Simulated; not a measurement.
A series of calculations on TiC

**1. Relaxation**

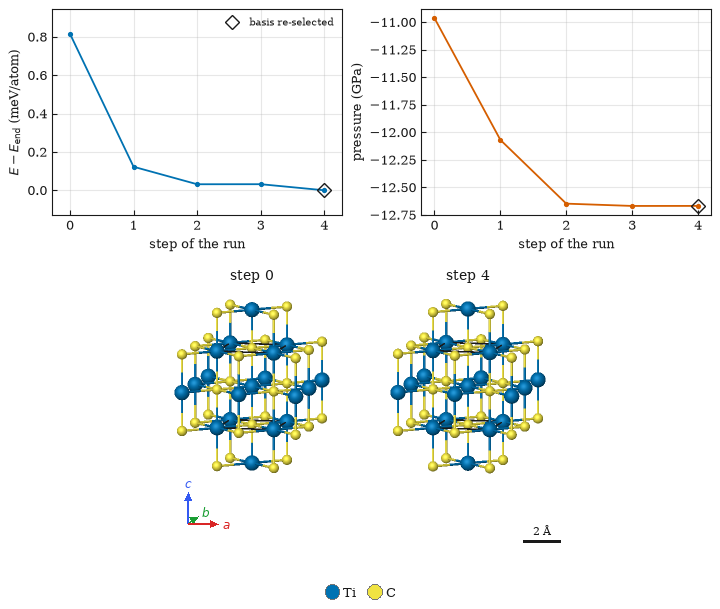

First and last geometry of a relaxation of crystalline TiC (set up in I4/mmm), with the history of the run. Style: ball-and-stick. Shown: the cell of the calculation, slightly off an axis.

Case: biaxial strain in the a-b plane of +4.0 %; c and atoms relaxed.

All numbers below come from DFT r2SCAN, scalar-relativistic, plane waves, PAW.

Input file:
```yaml
crystal:
  lattice:
    - [2.250470888, 2.250470888, 0.0]
    - [-2.250470888, 2.250470888, 0.0]
    - [0.0, 0.0, 4.2239607436]
  atoms:
    - { symbol: Ti, position: [0.0, 0.0, 0.0] }
    - { symbol: Ti, position: [0.5, 0.5, 0.5] }
    - { symbol: C, position: [0.5, 0.5, 0.0] }
    - { symbol: C, position: [0.0, 0.0, 0.5] }
basis:
  ecutwfc: 500
kpoints:
  mp_grid: { grid: [18, 18, 12] }
hamiltonian:
  xc: r2scan
scf:
  occupations: { method: gaussian, width: 0.1 }
output:
  forces: true
  stress: true
  eigenvalues: true
  write_density: true
  write_potential: true
  elf: true
  volumetric_format: npy
relax:
  adjacent_minimum: "off"
  f_tol: 0.008
  max_steps: 40
  cell: { stress_tol: 0.015, fix: [a, b, gamma] }
```

Command:
```bash
dft run input.yaml --threads 1 --pin off --max-ram 2560MiB --backend cpu --events-out ev --progress --plain --runs-dir out
```

### Read the history and describe the run.

It converged. The energy falls by 0.8 meV per atom in 3 accepted moves (4 points after the start). All forces vanish by symmetry, so only the cell relaxes. Pressure: −10.96 GPa at the start and −12.67 GPa at the end. At 1 point the geometry stayed and the basis and grid were re-selected for the new cell (energy shift of less than 0.05 meV per atom at most each time). The atoms keep their places relative to the cell (all moves are under 0.005 Å). The volume changes by +0.6 %, with a = b unchanged at 3.183 Å, c 4.224 → 4.251 Å (+0.6 %). Among the contacts that change: Ti1–C4 2.112 → 2.126 Å, Ti1–Ti2 3.086 → 3.096 Å. The space group stays I4/mmm (No. 139).

**2. Series**

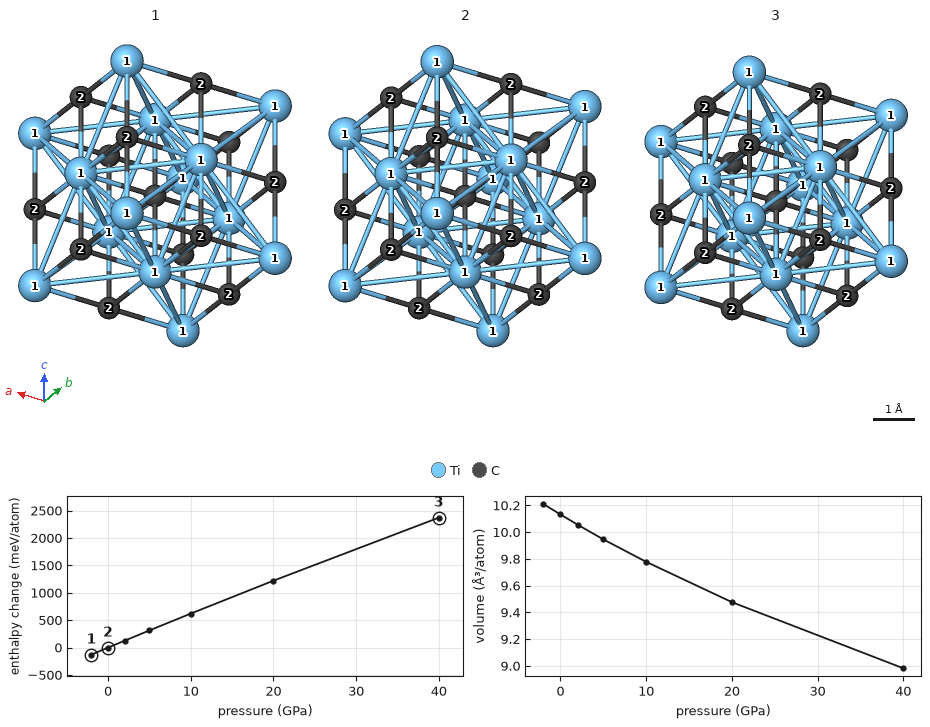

Members of a series of calculations on crystalline TiC (set up in Fm-3m), marked on the first curve. Style: ball-and-stick. Shown: the conventional cell (4 times the calculation's cell), from a free direction. Lengths and directions refer to the drawn axes.

Theory: DFT r2SCAN, scalar-relativistic, plane waves, PAW. (plane-wave cutoff 500 eV; k-point mesh 16 × 16 × 16; occupations gaussian; smearing width 0.1 eV; no spin polarisation)

Q: Describe the series.

A: The structure is relaxed at several pressures. 1 (pressure −2.0 GPa): enthalpy change −127 meV/atom, volume 10.21 Å³ per atom. 2 (pressure 0.0 GPa): enthalpy change 0.0 meV/atom, volume 10.13 Å³ per atom. 3 (pressure 40.0 GPa): enthalpy change 2373 meV/atom, volume 8.98 Å³ per atom. The rest compares 1 with 3. Cell: a = b = c 4.339 → 4.157 Å (−4.2 %). Volume −12.0 %. Near-neighbour distances before and after: Ti–Ti 3.068 → 2.940 Å, C–Ti 2.169 → 2.079 Å.

**3. Series**

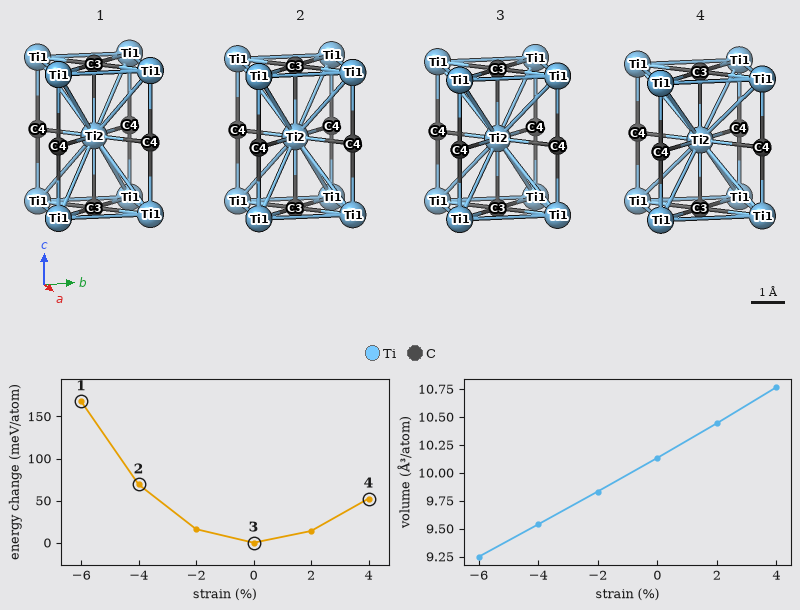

Members of a series of calculations on solid TiC (set up in Fm-3m), marked on the first curve. Style: ball-and-stick. Shown: the cell of the calculation, slightly off an axis.

Theory: DFT r2SCAN, scalar-relativistic, plane waves, PAW. Set-up: plane-wave cutoff 500 eV; k-point mesh 18 × 18 × 12; occupations gaussian; smearing width 0.1 eV; no spin polarisation.

Question: Describe the series.

Answer: Biaxial strain in the a–b plane, c and atoms relaxed. 1 (strain −6.0 %): energy change 168 meV/atom, volume 9.25 Å³ per atom. 2 (strain −4.0 %): energy change 69.2 meV/atom, volume 9.54 Å³ per atom. 3 (strain 0.0 %): energy change 0.0 meV/atom, volume 10.13 Å³ per atom. 4 (strain 4.0 %): energy change 52.4 meV/atom, volume 10.77 Å³ per atom. The rest compares 1 with 4. Cell: a = b 2.877 → 3.183 Å (+10.6 %), c 4.470 → 4.251 Å (−4.9 %). Volume +16.4 %. Some distances before and after: Ti–Ti 2.877 → 3.183 Å, C–Ti 2.034 → 2.250 Å, C–Ti 2.235 → 2.126 Å.

Cost: 13 of the runs behind this (inputs of 2 to 4 atoms) took 18 s to 6.6 min of wall time each (median 46 s), on one thread of AMD EPYC 7R43 (Zen 3) or Intel Xeon at 2.5 GHz (Skylake/Cascade Lake). Among them: r2SCAN single point (4 atoms), 63 s; r2SCAN cell relaxation (6 runs, 2 to 4 atoms), 26 s to 6.6 min each. Each time covers all that its run computed. The hosts were shared, and the program was a development build.
